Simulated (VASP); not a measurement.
## Electronic-structure run, with input and output: MgO (part 2 of 2)

MgO (4 atoms in the cell); Kohn-Sham DFT of a periodic cell, LDA, VASP PAW LDA potentials, recommended, no spin polarisation (VASP 6.6.1); cutoff 520 eV, 9×9×6 k-mesh, Gaussian smearing of 0.03 eV. The structure derives from a Materials Project entry.

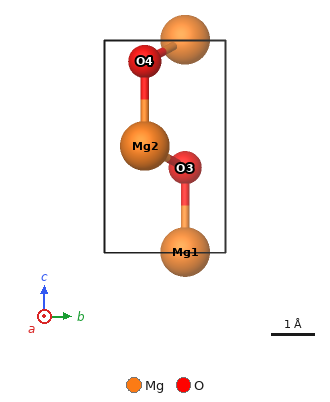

*The structure as given in the input (ball-and-stick view of the cell of the calculation, along the a axis; atoms are numbered from 1 in the order of the input).*

## Parts of OUTCAR, continued
```
 k-point     4 :       0.3333    0.0000    0.0000
  band No.  band energies     occupation
      1     -14.6930      2.00000
      2     -14.2053      2.00000
      3      -1.8725      2.00000
      4      -1.5694      2.00000
      5      -1.0871      2.00000
      6      -0.3852      2.00000
      7       0.3260      2.00000
      8       0.3461      2.00000
      9       7.1957      0.00000
     10       9.4665      0.00000
     11      10.2508      0.00000
     12      11.9083      0.00000
     13      13.1676      0.00000
     14      14.9232      0.00000
     15      14.9465      0.00000
     16      16.1703      0.00000

 k-point     5 :       0.4444   -0.0000    0.0000
  band No.  band energies     occupation
      1     -14.5072      2.00000
      2     -14.2122      2.00000
      3      -2.3034      2.00000
      4      -1.4092      2.00000
      5      -1.0724      2.00000
      6      -0.4857      2.00000
      7       0.0281      2.00000
      8       0.2932      2.00000
      9       8.1721      0.00000
     10       8.8493      0.00000
     11       9.8909      0.00000
     12      11.4417      0.00000
     13      13.4025      0.00000
     14      14.5850      0.00000
     15      14.6360      0.00000
     16      16.4810      0.00000

 [... the levels of 18 k-points are left out ...]

 k-point    24 :       0.3333    0.3333    0.1667
  band No.  band energies     occupation
      1     -14.2948      2.00000
      2     -14.2948      2.00000
      3      -1.9295      2.00000
      4      -1.4372      2.00000
      5      -1.4372      2.00000
      6      -0.6499      2.00000
      7      -0.1359      2.00000
      8      -0.1359      2.00000
      9       8.9654      0.00000
     10       8.9880      0.00000
     11      10.6952      0.00000
     12      10.6952      0.00000
     13      13.6052      0.00000
     14      13.6052      0.00000
     15      14.0374      0.00000
     16      17.8259      0.00000

 [... further k-points ...]

------------------------ aborting loop because EDIFF is reached ----------------------------------------

  FORCE on cell =-STRESS in cart. coord.  units (eV):
  Direction    XX          YY          ZZ          XY          YZ          ZX
  --------------------------------------------------------------------------------------
  -------------------------------------------------------------------------------------
  Total       -1.6097165     -1.6097165     -1.4474318     -0.0000000      0.0000000      0.0000000
  in kB      -54.5807532    -54.5807530    -49.0781548     -0.0000001      0.0000000      0.0000000
  external PRESSURE =     -52.7465537 kB  Pullay stress =       0.0000000 kB

 VOLUME and BASIS-vectors are now :
 -----------------------------------------------------------------------------
  energy-cutoff  :      520.00
  volume of cell :       47.25
      direct lattice vectors                 reciprocal lattice vectors
     3.299349252  0.000000000  0.000000000     0.303090071  0.174989134  0.000000000
    -1.649674621  2.857320265  0.000000000     0.000000000  0.349978269  0.000000000
     0.000000000  0.000000000  5.012256082     0.000000000  0.000000000  0.199510955

 POSITION                                       TOTAL-FORCE (eV/Angst)
 -----------------------------------------------------------------------------------
     -0.00000      1.90488      0.01802         0.000000      0.000000      0.038138
      1.64967      0.95244      2.52415         0.000000      0.000000      0.038138
     -0.00000      1.90488      2.00994         0.000000     -0.000000     -0.038138
      1.64967      0.95244      4.51607        -0.000000      0.000000     -0.038138
 -----------------------------------------------------------------------------------
    total drift:                               -0.000017      0.000010      0.001065

  FREE ENERGIE OF THE ION-ELECTRON SYSTEM (eV)
  ---------------------------------------------------
  free  energy   TOTEN  =       -26.2294889902 eV

  energy  without entropy=      -26.2294889902  energy(sigma->0) =      -26.22948899
```

## CONTCAR
```
MgO
   1.00000000000000
     3.2993492521999999    0.0000000000000000    0.0000000000000000
    -1.6496746212000000    2.8573202647999998    0.0000000000000000
     0.0000000000000000    0.0000000000000000    5.0122560816000004
  Mg              O
     2     2
Direct
     0.3333333300000021    0.6666666699999979    0.0035949979587855
     0.6666666699999979    0.3333333300000021    0.5035949979587855
     0.3333333300000021    0.6666666699999979    0.4010050020412166
     0.6666666699999979    0.3333333300000021    0.9010050020412166

  0.00000000E+00  0.00000000E+00  0.00000000E+00
  0.00000000E+00  0.00000000E+00  0.00000000E+00
  0.00000000E+00  0.00000000E+00  0.00000000E+00
  0.00000000E+00  0.00000000E+00  0.00000000E+00
```

This output came from the following input.

## INCAR
```
PREC     = Accurate       # precision mode
ENCUT    = 520            # plane-wave cutoff, eV
EDIFF    = 1E-7           # SCF threshold, eV
ISMEAR   = 0              # smearing method
SIGMA    = 0.03           # smearing width, eV
LREAL    = F              # projectors in reciprocal space
LASPH    = T              # aspherical terms in the spheres
NELM     = 80             # most SCF steps
ALGO     = Normal         # electronic algorithm
ISIF     = 2              # what is computed and relaxed
LWAVE    = F              # write WAVECAR
LCHARG   = F              # write CHGCAR
NBANDS   = 16             # bands
```

## KPOINTS
```
Automatic mesh
0
Gamma
  9 9 6
```

## KPOINTS_OPT
```
explicit points
186
Reciprocal
 0.0000000000  0.0000000000  0.0000000000 1
 0.0263157895  0.0000000000  0.0000000000 1
 0.0526315789  0.0000000000  0.0000000000 1
 0.0789473684  0.0000000000  0.0000000000 1
 0.1052631579  0.0000000000  0.0000000000 1
 0.1315789474  0.0000000000  0.0000000000 1
 0.1578947368  0.0000000000  0.0000000000 1
 0.1842105263  0.0000000000  0.0000000000 1
 0.2105263158  0.0000000000  0.0000000000 1
 0.2368421053  0.0000000000  0.0000000000 1
 0.2631578947  0.0000000000  0.0000000000 1
 0.2894736842  0.0000000000  0.0000000000 1
 0.3157894737  0.0000000000  0.0000000000 1
 0.3421052632  0.0000000000  0.0000000000 1
 0.3684210526  0.0000000000  0.0000000000 1
 0.3947368421  0.0000000000  0.0000000000 1
 0.4210526316  0.0000000000  0.0000000000 1
 0.4473684211  0.0000000000  0.0000000000 1
 0.4736842105  0.0000000000  0.0000000000 1
 0.5000000000  0.0000000000  0.0000000000 1
 0.5000000000  0.0000000000  0.0000000000 1
 0.4912280702  0.0175438596  0.0000000000 1
 0.4824561403  0.0350877193  0.0000000000 1
 0.4736842105  0.0526315789  0.0000000000 1
 0.4649122807  0.0701754386  0.0000000000 1
 0.4561403509  0.0877192982  0.0000000000 1
 0.4473684210  0.1052631579  0.0000000000 1
 0.4385964912  0.1228070175  0.0000000000 1
 0.4298245614  0.1403508772  0.0000000000 1
 0.4210526316  0.1578947368  0.0000000000 1
 0.4122807017  0.1754385965  0.0000000000 1
 0.4035087719  0.1929824561  0.0000000000 1
 0.3947368421  0.2105263158  0.0000000000 1
 0.3859649123  0.2280701754  0.0000000000 1
 0.3771929824  0.2456140351  0.0000000000 1
 0.3684210526  0.2631578947  0.0000000000 1
 0.3596491228  0.2807017544  0.0000000000 1
 0.3508771930  0.2982456140  0.0000000000 1
 0.3421052631  0.3157894737  0.0000000000 1
 0.3333333333  0.3333333333  0.0000000000 1
 0.3333333333  0.3333333333  0.0000000000 1
 0.3157894737  0.3157894737  0.0000000000 1
 0.2982456140  0.2982456140  0.0000000000 1
 0.2807017544  0.2807017544  0.0000000000 1
 0.2631578947  0.2631578947  0.0000000000 1
 0.2456140351  0.2456140351  0.0000000000 1
 0.2280701754  0.2280701754  0.0000000000 1
 0.2105263158  0.2105263158  0.0000000000 1
 0.1929824561  0.1929824561  0.0000000000 1
 0.1754385965  0.1754385965  0.0000000000 1
 0.1578947368  0.1578947368  0.0000000000 1
 0.1403508772  0.1403508772  0.0000000000 1
 0.1228070175  0.1228070175  0.0000000000 1
 0.1052631579  0.1052631579  0.0000000000 1
 0.0877192982  0.0877192982  0.0000000000 1
 0.0701754386  0.0701754386  0.0000000000 1
 0.0526315789  0.0526315789  0.0000000000 1
 0.0350877193  0.0350877193  0.0000000000 1
 0.0175438596  0.0175438596  0.0000000000 1
 0.0000000000  0.0000000000  0.0000000000 1
 0.0000000000  0.0000000000  0.0000000000 1
 0.0000000000  0.0000000000  0.0263157895 1
 0.0000000000  0.0000000000  0.0526315789 1
 0.0000000000  0.0000000000  0.0789473684 1
 0.0000000000  0.0000000000  0.1052631579 1
 0.0000000000  0.0000000000  0.1315789474 1
 0.0000000000  0.0000000000  0.1578947368 1
 0.0000000000  0.0000000000  0.1842105263 1
 0.0000000000  0.0000000000  0.2105263158 1
 0.0000000000  0.0000000000  0.2368421053 1
 0.0000000000  0.0000000000  0.2631578947 1
 0.0000000000  0.0000000000  0.2894736842 1
 0.0000000000  0.0000000000  0.3157894737 1
 0.0000000000  0.0000000000  0.3421052632 1
 0.0000000000  0.0000000000  0.3684210526 1
 0.0000000000  0.0000000000  0.3947368421 1
 0.0000000000  0.0000000000  0.4210526316 1
 0.0000000000  0.0000000000  0.4473684211 1
 0.0000000000  0.0000000000  0.4736842105 1
 0.0000000000  0.0000000000  0.5000000000 1
 0.0000000000  0.0000000000  0.5000000000 1
 0.0263157895  0.0000000000  0.5000000000 1
 0.0526315789  0.0000000000  0.5000000000 1
 0.0789473684  0.0000000000  0.5000000000 1
 0.1052631579  0.0000000000  0.5000000000 1
 0.1315789474  0.0000000000  0.5000000000 1
 0.1578947368  0.0000000000  0.5000000000 1
 0.1842105263  0.0000000000  0.5000000000 1
 0.2105263158  0.0000000000  0.5000000000 1
 0.2368421053  0.0000000000  0.5000000000 1
 0.2631578947  0.0000000000  0.5000000000 1
 0.2894736842  0.0000000000  0.5000000000 1
 0.3157894737  0.0000000000  0.5000000000 1
 0.3421052632  0.0000000000  0.5000000000 1
 0.3684210526  0.0000000000  0.5000000000 1
 0.3947368421  0.0000000000  0.5000000000 1
 0.4210526316  0.0000000000  0.5000000000 1
 0.4473684211  0.0000000000  0.5000000000 1
 0.4736842105  0.0000000000  0.5000000000 1
 0.5000000000  0.0000000000  0.5000000000 1
 0.5000000000  0.0000000000  0.5000000000 1
 0.4912280702  0.0175438596  0.5000000000 1
 0.4824561403  0.0350877193  0.5000000000 1
 0.4736842105  0.0526315789  0.5000000000 1
 0.4649122807  0.0701754386  0.5000000000 1
 0.4561403509  0.0877192982  0.5000000000 1
 0.4473684210  0.1052631579  0.5000000000 1
 0.4385964912  0.1228070175  0.5000000000 1
 0.4298245614  0.1403508772  0.5000000000 1
 0.4210526316  0.1578947368  0.5000000000 1
 0.4122807017  0.1754385965  0.5000000000 1
 0.4035087719  0.1929824561  0.5000000000 1
 0.3947368421  0.2105263158  0.5000000000 1
 0.3859649123  0.2280701754  0.5000000000 1
 0.3771929824  0.2456140351  0.5000000000 1
 0.3684210526  0.2631578947  0.5000000000 1
 0.3596491228  0.2807017544  0.5000000000 1
 0.3508771930  0.2982456140  0.5000000000 1
 0.3421052631  0.3157894737  0.5000000000 1
 0.3333333333  0.3333333333  0.5000000000 1
 0.3333333333  0.3333333333  0.5000000000 1
 0.3157894737  0.3157894737  0.5000000000 1
 0.2982456140  0.2982456140  0.5000000000 1
 0.2807017544  0.2807017544  0.5000000000 1
 0.2631578947  0.2631578947  0.5000000000 1
 0.2456140351  0.2456140351  0.5000000000 1
 0.2280701754  0.2280701754  0.5000000000 1
 0.2105263158  0.2105263158  0.5000000000 1
 0.1929824561  0.1929824561  0.5000000000 1
 0.1754385965  0.1754385965  0.5000000000 1
 0.1578947368  0.1578947368  0.5000000000 1
 0.1403508772  0.1403508772  0.5000000000 1
 0.1228070175  0.1228070175  0.5000000000 1
 0.1052631579  0.1052631579  0.5000000000 1
 0.0877192982  0.0877192982  0.5000000000 1
 0.0701754386  0.0701754386  0.5000000000 1
 0.0526315789  0.0526315789  0.5000000000 1
 0.0350877193  0.0350877193  0.5000000000 1
 0.0175438596  0.0175438596  0.5000000000 1
 0.0000000000  0.0000000000  0.5000000000 1
 0.5000000000  0.0000000000  0.5000000000 1
 0.5000000000  0.0000000000  0.4736842105 1
 0.5000000000  0.0000000000  0.4473684211 1
 0.5000000000  0.0000000000  0.4210526316 1
 0.5000000000  0.0000000000  0.3947368421 1
 0.5000000000  0.0000000000  0.3684210526 1
 0.5000000000  0.0000000000  0.3421052632 1
 0.5000000000  0.0000000000  0.3157894737 1
 0.5000000000  0.0000000000  0.2894736842 1
 0.5000000000  0.0000000000  0.2631578947 1
 0.5000000000  0.0000000000  0.2368421053 1
 0.5000000000  0.0000000000  0.2105263158 1
 0.5000000000  0.0000000000  0.1842105263 1
 0.5000000000  0.0000000000  0.1578947368 1
 0.5000000000  0.0000000000  0.1315789474 1
 0.5000000000  0.0000000000  0.1052631579 1
 0.5000000000  0.0000000000  0.0789473684 1
 0.5000000000  0.0000000000  0.0526315789 1
 0.5000000000  0.0000000000  0.0263157895 1
 0.5000000000  0.0000000000  0.0000000000 1
 0.3333333333  0.3333333333  0.0000000000 1
 0.3333333333  0.3333333333  0.0263157895 1
 0.3333333333  0.3333333333  0.0526315789 1
 0.3333333333  0.3333333333  0.0789473684 1
 0.3333333333  0.3333333333  0.1052631579 1
 0.3333333333  0.3333333333  0.1315789474 1
 0.3333333333  0.3333333333  0.1578947368 1
 0.3333333333  0.3333333333  0.1842105263 1
 0.3333333333  0.3333333333  0.2105263158 1
 0.3333333333  0.3333333333  0.2368421053 1
 0.3333333333  0.3333333333  0.2631578947 1
 0.3333333333  0.3333333333  0.2894736842 1
 0.3333333333  0.3333333333  0.3157894737 1
 0.3333333333  0.3333333333  0.3421052632 1
 0.3333333333  0.3333333333  0.3684210526 1
 0.3333333333  0.3333333333  0.3947368421 1
 0.3333333333  0.3333333333  0.4210526316 1
 0.3333333333  0.3333333333  0.4473684211 1
 0.3333333333  0.3333333333  0.4736842105 1
 0.3333333333  0.3333333333  0.5000000000 1
 0.0000000000  0.0000000000  0.0000000000 1
 0.0000000000  0.0000000000  0.5000000000 1
 0.3333333333  0.3333333333  0.5000000000 1
 0.3333333333  0.3333333333  0.0000000000 1
 0.5000000000  0.0000000000  0.5000000000 1
 0.5000000000  0.0000000000  0.0000000000 1
```

## POSCAR
```
MgO                                     
1.0
    3.2993492522     -0.0000000000     -0.0000000000
   -1.6496746212      2.8573202648      0.0000000000
    0.0000000000      0.0000000000      5.0122560816
  Mg              O             
     2     2
Direct
     0.3333333300000021    0.6666666699999979    0.0035949979587868
     0.6666666699999979    0.3333333300000021    0.5035949979587867
     0.3333333300000021    0.6666666699999979    0.4010050020412154
     0.6666666699999979    0.3333333300000021    0.9010050020412154
```

Launched with:
```bash
cat potpaw_LDA.64/Mg/POTCAR potpaw_LDA.64/O/POTCAR > POTCAR
mpirun -np 1 vasp_std > vasp.out
```

## Results in brief

```tsv
quantity	value
outcome	converged
space group (tolerance 0.01 Å)	P6₃mc (186)
electrons treated	16
free energy	−26.2295 eV
Fermi energy of the self-consistent step	0.957 eV
gap on the k-point mesh	3.39 eV
gap on the band path	3.39 eV
pressure	−5.27 GPa
largest force (length of the vector)	0.038 eV/Å
hardware	1 thread of Intel Xeon @ 2.90GHz (Ice Lake), 64 GiB of memory available, shared host
wall time	2.2 min
peak memory	0.19 GiB
```

## Remarks

The cell is under a tension of 5.3 GPa at this level, so it is not at its volume of zero pressure.
